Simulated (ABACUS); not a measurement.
**Geometry relaxation of W (part 3 of 3)**

W (1 atom in the cell); Kohn-Sham DFT of a periodic cell, TM, SG15 ONCV 1.2 PBE, no spin polarisation (ABACUS 3.10.1); cutoff 1170.09 eV, 8×8×8 k-mesh, fermi-dirac of 0.05 eV. The structure derives from an entry of the Crystallography Open Database.

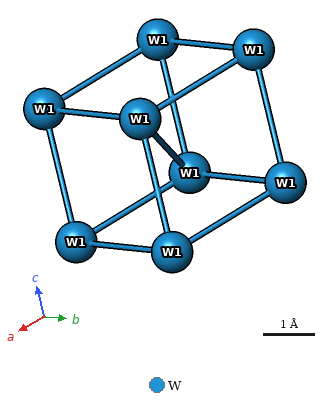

Fig. 1: The geometry at step 3 of the log (ball-and-stick view of the cell of the calculation, seen at an oblique angle; atoms are numbered from 1 in the order of the input).

Log, continued:
```
------------------------------------------------------------------------------------------
 TOTAL-FORCE (eV/Angstrom)
------------------------------------------------------------------------------------------
                        W1         0.0000000000         0.0000000000         0.0000000000
------------------------------------------------------------------------------------------

----------------------------------------------------------------
 TOTAL-STRESS (KBAR)
----------------------------------------------------------------
        -1.7696974368        -0.0000000000        -0.0000000000
         0.0000000000        -1.7696974368         0.0000000000
         0.0000000000        -0.0000000000        -1.7696974368
----------------------------------------------------------------
 TOTAL-PRESSURE: -1.769697 KBAR

 Largest gradient in force is 0.000000 eV/A.
 Threshold is 0.005000 eV/A.

 Largest gradient in stress is 1.769697 kbar.
 Threshold is 1.000000 kbar.

 Relaxation is not converged yet!
DIRECT COORDINATES
    atom                   x                   y                   z     mag                  vx                  vy                  vz
taud_W1            0.0000000000        0.0000000000        0.0000000000  0.0000        0.0000000000        0.0000000000        0.0000000000

                          Volume (Bohr^3) = 104.715997
                             Volume (A^3) = 15.517291

 Lattice vectors: (Cartesian coordinate: in unit of a_0)
            -1.571275           +1.571275           +1.571275
            +1.571275           -1.571275           +1.571275
            +1.571275           +1.571275           -1.571275
 Reciprocal vectors: (Cartesian coordinate: in unit of 2 pi/a_0)
            +0.000000           +0.318213           +0.318213
            +0.318213           +0.000000           +0.318213
            +0.318213           +0.318213           +0.000000

 -------------------------------------------
 STEP OF RELAXATION : 5
 -------------------------------------------

[... set-up of the moved cell ...]

 PW ALGORITHM --------------- ION=   5  ELEC=   1--------------------------------
 Notice: Threshold on eigenvalues was too large.
 hsover_error=0.280000 > DRHO=0.000000
 Origin diag ethr = 0.010000
 New diag ethr = 0.000000

 Density error is 0.000000001275
                          Error Threshold = 0.000000000008
----------------------------------------------------------
     Energy           Rydberg                 eV
----------------------------------------------------------
 E_KohnSham     -543.4753800834      -7394.3618918496
 E_KS(sigma->0) -543.4753656495      -7394.3616954671
 E_Harris       -543.4755576043      -7394.3643071460
 E_band         16.3646114419        222.6519611663
 E_one_elec     -113.4586499873      -1543.6841272153
 E_Hartree      92.5112442645        1258.6800510666
 E_xc           -42.0815169171       -572.5484105557
 E_Ewald        -480.4464285757      -6536.8090123801
 E_entropy(-TS) -0.0000288677        -0.0003927651
 E_descf        0.0000000000         0.0000000000
 E_exx          0.0000000000         0.0000000000
 E_Fermi        2.6478223446         36.0254711779
----------------------------------------------------------

 charge density convergence is achieved
 final etot is -7394.36189184964 eV
 EFERMI = 36.02547117787 eV

 STATE ENERGY(eV) AND OCCUPATIONS    NSPIN == 1
[... levels at 8 further k points ...]

------------------------------------------------------------------------------------------
 TOTAL-FORCE (eV/Angstrom)
------------------------------------------------------------------------------------------
                        W1         0.0000000000         0.0000000000         0.0000000000
------------------------------------------------------------------------------------------

----------------------------------------------------------------
 TOTAL-STRESS (KBAR)
----------------------------------------------------------------
        -2.1109971873         0.0000000000         0.0000000000
        -0.0000000000        -2.1109971873        -0.0000000000
        -0.0000000000        -0.0000000000        -2.1109971873
----------------------------------------------------------------
 TOTAL-PRESSURE: -2.110997 KBAR

 Largest gradient in force is 0.000000 eV/A.
 Threshold is 0.005000 eV/A.

 Largest gradient in stress is 2.110997 kbar.
 Threshold is 1.000000 kbar.

 Relaxation is not converged yet!
DIRECT COORDINATES
    atom                   x                   y                   z     mag                  vx                  vy                  vz
taud_W1            0.0000000000        0.0000000000        0.0000000000  0.0000        0.0000000000        0.0000000000        0.0000000000

                          Volume (Bohr^3) = 104.699130
                             Volume (A^3) = 15.514792

 Lattice vectors: (Cartesian coordinate: in unit of a_0)
            -1.571190           +1.571190           +1.571190
            +1.571190           -1.571190           +1.571190
            +1.571190           +1.571190           -1.571190
 Reciprocal vectors: (Cartesian coordinate: in unit of 2 pi/a_0)
            +0.000000           +0.318230           +0.318230
            +0.318230           +0.000000           +0.318230
            +0.318230           +0.318230           +0.000000

 -------------------------------------------
 STEP OF RELAXATION : 6
 -------------------------------------------

[... set-up of the moved cell ...]

 PW ALGORITHM --------------- ION=   6  ELEC=   1--------------------------------
 Notice: Threshold on eigenvalues was too large.
 hsover_error=0.280000 > DRHO=0.000000
 Origin diag ethr = 0.010000
 New diag ethr = 0.000000

 Density error is 0.000000001260
                          Error Threshold = 0.000000000018
----------------------------------------------------------
     Energy           Rydberg                 eV
----------------------------------------------------------
 E_KohnSham     -543.4753802777      -7394.3618944937
 E_KS(sigma->0) -543.4753658524      -7394.3616982270
 E_Harris       -543.4748078797      -7394.3541066187
 E_band         16.3770285421        222.8209044816
 E_one_elec     -113.4202596750      -1543.1618002199
 E_Hartree      92.4989941585        1258.5133798244
 E_xc           -42.0818595914       -572.5530728796
 E_Ewald        -480.4722263191      -6537.1600086853
 E_entropy(-TS) -0.0000288507        -0.0003925333
 E_descf        0.0000000000         0.0000000000
 E_exx          0.0000000000         0.0000000000
 E_Fermi        2.6482675834         36.0315289634
----------------------------------------------------------

 charge density convergence is achieved
 final etot is -7394.36189449369 eV
 EFERMI = 36.03152896336 eV

 STATE ENERGY(eV) AND OCCUPATIONS    NSPIN == 1
[... levels at 8 further k points ...]

------------------------------------------------------------------------------------------
 TOTAL-FORCE (eV/Angstrom)
------------------------------------------------------------------------------------------
                        W1         0.0000000000         0.0000000000         0.0000000000
------------------------------------------------------------------------------------------

----------------------------------------------------------------
 TOTAL-STRESS (KBAR)
----------------------------------------------------------------
        -1.3024853861         0.0000000000         0.0000000000
         0.0000000000        -1.3024853861        -0.0000000000
        -0.0000000000        -0.0000000000        -1.3024853861
----------------------------------------------------------------
 TOTAL-PRESSURE: -1.302485 KBAR

 Largest gradient in force is 0.000000 eV/A.
 Threshold is 0.005000 eV/A.

 Largest gradient in stress is 1.302485 kbar.
 Threshold is 1.000000 kbar.

 Relaxation is not converged yet!
DIRECT COORDINATES
    atom                   x                   y                   z     mag                  vx                  vy                  vz
taud_W1            0.0000000000        0.0000000000        0.0000000000  0.0000        0.0000000000        0.0000000000        0.0000000000

                          Volume (Bohr^3) = 104.698825
                             Volume (A^3) = 15.514747

 Lattice vectors: (Cartesian coordinate: in unit of a_0)
            -1.571189           +1.571189           +1.571189
            +1.571189           -1.571189           +1.571189
            +1.571189           +1.571189           -1.571189
 Reciprocal vectors: (Cartesian coordinate: in unit of 2 pi/a_0)
            +0.000000           +0.318230           +0.318230
            +0.318230           +0.000000           +0.318230
            +0.318230           +0.318230           +0.000000

 -------------------------------------------
 STEP OF RELAXATION : 7
 -------------------------------------------

[... set-up of the moved cell ...]

 PW ALGORITHM --------------- ION=   7  ELEC=   1--------------------------------
 Notice: Threshold on eigenvalues was too large.
 hsover_error=0.280000 > DRHO=0.000000
 Origin diag ethr = 0.010000
 New diag ethr = 0.000000

 Density error is 0.000000013466
                          Error Threshold = 0.000000000042
----------------------------------------------------------
     Energy           Rydberg                 eV
----------------------------------------------------------
 E_KohnSham     -543.4753802817      -7394.3618945474
 E_Harris       -543.4772935127      -7394.3879253906
 E_Fermi        2.6483045302         36.0320316501
----------------------------------------------------------

 PW ALGORITHM --------------- ION=   7  ELEC=   2--------------------------------

 Density error is 0.000000000848
                          Error Threshold = 0.000000000048
----------------------------------------------------------
     Energy           Rydberg                 eV
----------------------------------------------------------
 E_KohnSham     -543.4753802847      -7394.3618945884
 E_KS(sigma->0) -543.4753658560      -7394.3616982763
 E_Harris       -543.4750161971      -7394.3569409230
 E_band         16.3775601493        222.8281373685
 E_one_elec     -113.4193594896      -1543.1495525695
 E_Hartree      92.4985270011        1258.5070238215
 E_xc           -42.0818249657       -572.5526017728
 E_Ewald        -480.4726939730      -6537.1663714434
 E_entropy(-TS) -0.0000288573        -0.0003926243
 E_descf        0.0000000000         0.0000000000
 E_exx          0.0000000000         0.0000000000
 E_Fermi        2.6482815192         36.0317185686
----------------------------------------------------------

 charge density convergence is achieved
 final etot is -7394.36189458842 eV
 EFERMI = 36.03171856857 eV

 STATE ENERGY(eV) AND OCCUPATIONS    NSPIN == 1
 1/8 kpoint (Cartesian) = 0.00000 0.00000 0.00000 (1433 pws)
       1     -37.784665       0.003906
       2      -1.414823       0.003906
       3      -1.414823       0.003906
       4      -1.414823       0.003906
       5       8.109587       0.003906
       6       8.109587       0.003906
       7       8.109587       0.003906
       8       8.116836       0.003906
       9       8.116836       0.003906
      10       8.116836       0.003906
      11       8.220497       0.003906
      12      26.484703       0.003906
      13      35.028597       0.003906
      14      35.028597       0.003906
      15      35.028597       0.003906
      16      38.509024       0.000000
      17      38.509024       0.000000
      18      50.525651       0.000000

 2/8 kpoint (Cartesian) = 0.03978 -0.03978 0.00000 (1453 pws)
       1     -37.763572       0.046875
       2      -1.628825       0.046875
       3      -1.481328       0.046875
       4      -1.416045       0.046875
       5       8.104381       0.046875
       6       8.107667       0.046875
       7       8.107842       0.046875
       8       8.119458       0.046875
       9       8.121470       0.046875
      10       8.122406       0.046875
      11       8.213728       0.046875
      12      27.226202       0.046875
      13      34.582060       0.046875
      14      34.863519       0.046875
      15      35.772871       0.046612
      16      37.948889       0.000000
      17      38.526117       0.000000
      18      51.092447       0.000000

 3/8 kpoint (Cartesian) = 0.07956 -0.07956 0.00000 (1444 pws)
       1     -37.712359       0.046875
       2      -2.123266       0.046875
       3      -1.639365       0.046875
       4      -1.419132       0.046875
       5       8.092241       0.046875
       6       8.102270       0.046875
       7       8.102570       0.046875
       8       8.126918       0.046875
       9       8.132734       0.046875
      10       8.136475       0.046875
      11       8.199494       0.046875
      12      28.925443       0.046875
      13      33.660082       0.046875
      14      34.325242       0.046875
      15      37.872125       0.000000
      16      37.901636       0.000000
      17      38.711487       0.000000
      18      50.842090       0.000000

 4/8 kpoint (Cartesian) = 0.11934 -0.11934 0.00000 (1438 pws)
       1     -37.660742       0.046875
       2      -2.590220       0.046875
       3      -1.793977       0.046875
       4      -1.422414       0.046875
       5       8.080694       0.046875
       6       8.095771       0.046875
       7       8.097048       0.046875
       8       8.134704       0.046875
       9       8.144097       0.046875
      10       8.151248       0.046875
      11       8.188080       0.046875
      12      29.837001       0.046875
      13      32.888189       0.046875
      14      35.264493       0.046875
      15      38.471213       0.000000
      16      39.151959       0.000000
      17      40.797936       0.000000
      18      48.615206       0.000000

 5/8 kpoint (Cartesian) = 0.15912 0.15912 0.31823 (1432 pws)
       1     -37.639240       0.023438
       2      -2.776545       0.023438
       3      -1.857055       0.023438
       4      -1.423830       0.023438
       5       8.076052       0.023438
       6       8.092778       0.023438
       7       8.094746       0.023438
       8       8.137964       0.023438
       9       8.148835       0.023438
      10       8.157572       0.023438
      11       8.184115       0.023438
      12      29.819001       0.023438
      13      32.600033       0.023438
      14      36.825458       0.000000
      15      38.461434       0.000000
      16      39.449008       0.000000
      17      42.641345       0.000000
      18      47.510657       0.000000

 6/8 kpoint (Cartesian) = 0.07956 -0.03978 -0.03978 (1450 pws)
       1     -37.727406       0.093750
       2      -1.968237       0.093750
       3      -1.560194       0.093750
       4      -1.466163       0.093750
       5       8.096029       0.093750
       6       8.103911       0.093750
       7       8.104579       0.093750
       8       8.123565       0.093750
       9       8.130727       0.093750
      10       8.131539       0.093750
      11       8.203044       0.093750
      12      28.511965       0.093750
      13      34.090586       0.093750
      14      34.143387       0.093750
      15      37.352382       0.000000
      16      37.451552       0.000000
      17      38.889945       0.000000
      18      52.070348       0.000000

[... levels at 2 further k points ...]

------------------------------------------------------------------------------------------
 TOTAL-FORCE (eV/Angstrom)
------------------------------------------------------------------------------------------
                        W1         0.0000000000         0.0000000000         0.0000000000
------------------------------------------------------------------------------------------

----------------------------------------------------------------
 TOTAL-STRESS (KBAR)
----------------------------------------------------------------
        -0.9987950413         0.0000000000        -0.0000000000
         0.0000000000        -0.9987950413        -0.0000000000
        -0.0000000000         0.0000000000        -0.9987950413
----------------------------------------------------------------
 TOTAL-PRESSURE: -0.998795 KBAR

 Largest gradient in force is 0.000000 eV/A.
 Threshold is 0.005000 eV/A.

 Largest gradient in stress is 0.998795 kbar.
 Threshold is 1.000000 kbar.

 Relaxation is converged!

 --------------------------------------------
 !FINAL_ETOT_IS -7394.3618945884218192 eV
 --------------------------------------------
```

Trajectory as extended XYZ (Å, eV, eV/Å), 7 frames, from step=0 to step=6:
```
1
Lattice="-1.5823 1.5823 1.5823 1.5823 -1.5823 1.5823 1.5823 1.5823 -1.5823" Properties=species:S:1:pos:R:3:forces:R:3 step=0 energy=-7394.35427 pressure_GPa=-6.97
W     0.0000    0.0000    0.0000    0.0000   0.0000   0.0000
1
Lattice="-1.5278 1.5278 1.5278 1.5278 -1.5278 1.5278 1.5278 1.5278 -1.5278" Properties=species:S:1:pos:R:3:forces:R:3 step=1 energy=-7394.23907 pressure_GPa=33.94
W     0.0000    0.0000    0.0000    0.0000   0.0000   0.0000
1
Lattice="-1.5715 1.5715 1.5715 1.5715 -1.5715 1.5715 1.5715 1.5715 -1.5715" Properties=species:S:1:pos:R:3:forces:R:3 step=2 energy=-7394.36188 pressure_GPa=-0.11
W     0.0000    0.0000    0.0000    0.0000   0.0000   0.0000
1
Lattice="-1.5713 1.5713 1.5713 1.5713 -1.5713 1.5713 1.5713 1.5713 -1.5713" Properties=species:S:1:pos:R:3:forces:R:3 step=3 energy=-7394.36189 pressure_GPa=-0.18
W     0.0000    0.0000    0.0000    0.0000   0.0000   0.0000
1
Lattice="-1.5713 1.5713 1.5713 1.5713 -1.5713 1.5713 1.5713 1.5713 -1.5713" Properties=species:S:1:pos:R:3:forces:R:3 step=4 energy=-7394.36189 pressure_GPa=-0.21
W     0.0000    0.0000    0.0000    0.0000   0.0000   0.0000
1
Lattice="-1.5712 1.5712 1.5712 1.5712 -1.5712 1.5712 1.5712 1.5712 -1.5712" Properties=species:S:1:pos:R:3:forces:R:3 step=5 energy=-7394.36189 pressure_GPa=-0.13
W     0.0000    0.0000    0.0000    0.0000   0.0000   0.0000
1
Lattice="-1.5712 1.5712 1.5712 1.5712 -1.5712 1.5712 1.5712 1.5712 -1.5712" Properties=species:S:1:pos:R:3:forces:R:3 step=6 energy=-7394.36189 pressure_GPa=-0.10
W     0.0000    0.0000    0.0000    0.0000   0.0000   0.0000
```

This output came from the following input.

Input file:
```
INPUT_PARAMETERS
suffix              W
calculation         cell-relax
basis_type          pw
pseudo_dir          ./
symmetry            1
dft_functional      MGGA_X_TM+MGGA_C_TM
ecutwfc             86
pseudo_rcut         10
nspin               1
nbands              18
ks_solver           dav
smearing_method     fd
smearing_sigma      0.00367493
scf_thr             1e-08
scf_nmax            100
mixing_type         broyden
mixing_beta         0.7
cal_force           1
cal_stress          1
mixing_tau          1
relax_nmax          60
force_thr_ev        0.005
relax_method        cg
out_stru            1
stress_thr          1
kpar                4
```

File STRU:
```
ATOMIC_SPECIES
W 183.8400 W_ONCV_PBE-1.2.upf

LATTICE_CONSTANT
1.8897261246

LATTICE_VECTORS
-1.5823450000 1.5823450000 1.5823450000
1.5823450000 -1.5823450000 1.5823450000
1.5823450000 1.5823450000 -1.5823450000

ATOMIC_POSITIONS
Direct

W
0.0
1
0.0000000000 0.0000000000 0.0000000000 1 1 1
```

File KPT:
```
K_POINTS
0
Gamma
8 8 8 0 0 0
```

Run as:
```bash
OMP_NUM_THREADS=1 mpirun -np 4 abacus > log
```

Summary:

| quantity | value |
| --- | --- |
| outcome | converged |
| space group (tolerance 0.01 Å) | Im-3m (229) |
| electrons treated | 28 |
| free energy | −7394.3619 eV |
| Fermi energy | 36.032 eV |
| gap on the k-point mesh | none (metallic) |
| pressure | −0.10 GPa |
| final volume | 15.51 Å³ |
| largest force (length of the vector) at the end | under 0.001 eV/Å |
| final cell | a = 2.721 Å, b = 2.721 Å, c = 2.721 Å, α = 109.47°, β = 109.47°, γ = 109.47° |
| hardware | 4 threads of Intel Xeon @ 2.50GHz (Skylake/Cascade Lake), 16 GiB of memory available, shared host |

Remarks:

Spin–orbit coupling is left out, which matters for W.
